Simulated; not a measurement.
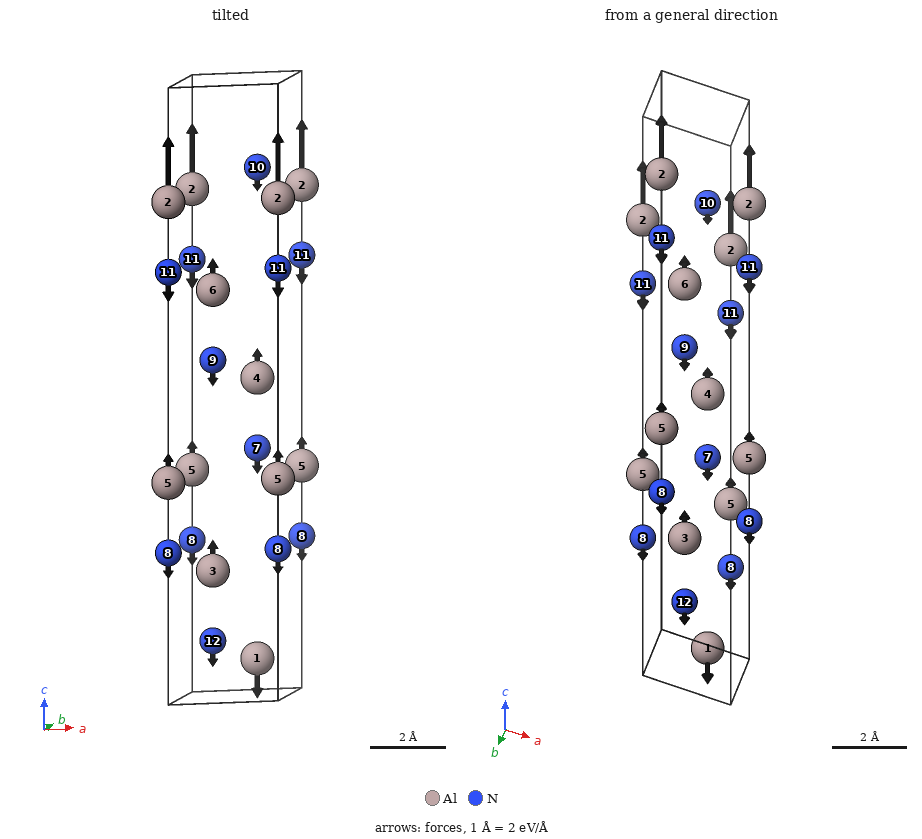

A spheres-only rendering, viewed slightly off an axis and from a general direction. The frame is the simulation cell; atoms at its boundary are shown with their periodic copies. The arrows are the computed forces on the atoms.

System: AlN. The numbers come from an electronic-structure code, DFT r2SCAN, scalar-relativistic, plane waves, PAW, using a cutoff energy of 500 eV, an 8×8×2 grid in reciprocal space, Gaussian smearing of 0.05 eV, no spin polarisation.

Is the structure at a minimum of the energy?

No. The atoms still feel forces of up to about 2.7 eV/Å, far above a usual threshold of 0.01 to 0.03 eV/Å.

Name the atom under the greatest force.

Al2, about 2.7 eV/Å.

The structure comes from a structure listed in the Materials Project. The crystal was then opened or pressed together across a cut. An electronic-structure calculation with the program was run on it.

Timing: the r2SCAN single point behind this (12 atoms in its input) took 4.7 s of wall time on 2 threads of AMD EPYC 9R45 (Zen 5), with a peak memory of 0.7 GiB. The host was shared with other jobs. The program was a development build.
